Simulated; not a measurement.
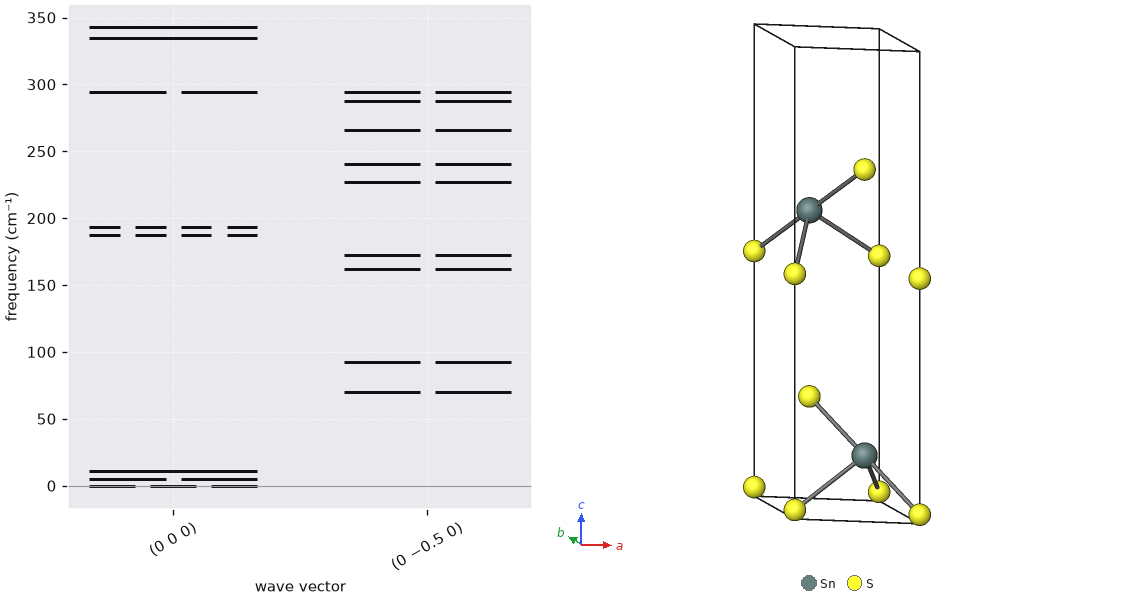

The figure shows the phonon frequencies at several wave vectors (in fractions of the reciprocal vectors of the given cell) for SnS₂, space group P6_3mc (No. 186). Imaginary frequencies are drawn as negative. The cell is drawn beside the plot.

Structure:
```
CELL_PARAMETERS angstrom
3.70248 0.00000 0.00000
-1.85124 3.20644 0.00000
0.00000 0.00000 13.97135
ATOMIC_POSITIONS crystal
Sn 0.33333 0.66667 0.62500
Sn 0.66667 0.33333 0.12500
S 0.66667 0.33333 0.73079
S 0.33333 0.66667 0.23079
S 0.00000 0.00000 0.01921
S 0.00000 0.00000 0.51921
```

Computed with an electronic-structure code: harmonic phonon frequencies at the irreducible points of a q mesh with atoms at rest in the given cell, q in fractions of the reciprocal cell vectors, no long-range term at q = 0, imaginary frequencies are negative, the first points where there are many; plane waves with PAW datasets. Level: PBE, no spin polarisation.

- wave cutoff: 420 eV
- k mesh: 12×12×2
- occupations: fixed
- pressure: 0 GPa
- phonon method: linear response
- q mesh: 2×2×1

Is the structure dynamically stable by these modes?

No frequency is imaginary, so the structure is stable to these displacements at the wave vectors computed.

Where does the highest mode lie?

The highest mode among the wave vectors computed lies at 342.8 cm⁻¹, at (0 0 0) (at the zone centre itself the field of polar modes is left out).

The PBE phonon run behind this took 14 min (wall time) on one thread of Intel Xeon at 2.7 GHz, with a peak memory of 2.1 GiB. Command: `dft run input.yaml --threads 1 --pin off --max-ram 2560MiB --backend cpu --events-out ev --progress --plain --runs-dir out`. The host was shared with other jobs. The program was a development build.
